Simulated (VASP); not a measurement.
Input file:

```
SYSTEM = AlN
ALGO     = Normal         ! electronic algorithm
DIPOL    = 0.5 0.5 0.500
EDIFF    = 1E-7           ! SCF threshold, eV
ENCUT    = 520            ! plane-wave cutoff, eV
GGA      = PS             ! functional
IDIPOL   = 3            
ISIF     = 2              ! what is computed and relaxed
ISMEAR   = 0              ! smearing method
KPAR     = 8            
LASPH    = .TRUE.         ! aspherical terms in the spheres
LCHARG   = .TRUE.         ! write CHGCAR
LDIPOL   = .TRUE.       
LREAL    = .FALSE.        ! projectors in reciprocal space
LVACPOTAV= .TRUE.       
LVHAR    = .TRUE.       
LWAVE    = .FALSE.        ! write WAVECAR
NELM     = 60             ! most SCF steps
PREC     = Accurate       ! precision mode
SIGMA    = 0.05           ! smearing width, eV
```

Run with:

```sh
cat potpaw_PBE.64/Al/POTCAR potpaw_PBE.64/N/POTCAR > POTCAR
mpirun -np 8 vasp_std > vasp.out
```

Theory: Kohn-Sham DFT of a periodic cell, PBEsol, VASP PAW PBE potentials, recommended (VASP).

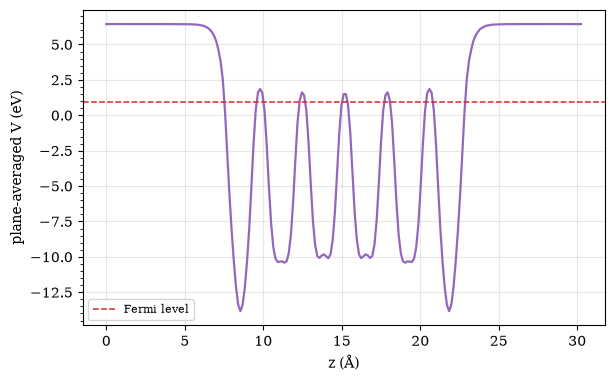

AlN (slab). Plane average of the electrostatic potential energy of an electron across the slab.

How far above the Fermi level of the calculation is the vacuum level?

5.5 eV. The slab has a gap, so where the Fermi level lies in it, or at its edge, is a convention, and this isn't a work function in the metallic sense.

How thick is the slab, and how wide the vacuum?

The outermost nuclei are 14.3 Å apart, in 12 atomic planes; the rest of the cell's height, 16.1 Å, is vacuum.

The VASP run behind this took 3.7 min on 8 MPI ranks of Intel Xeon 6975P-C (Granite Rapids). The host was shared with other jobs.
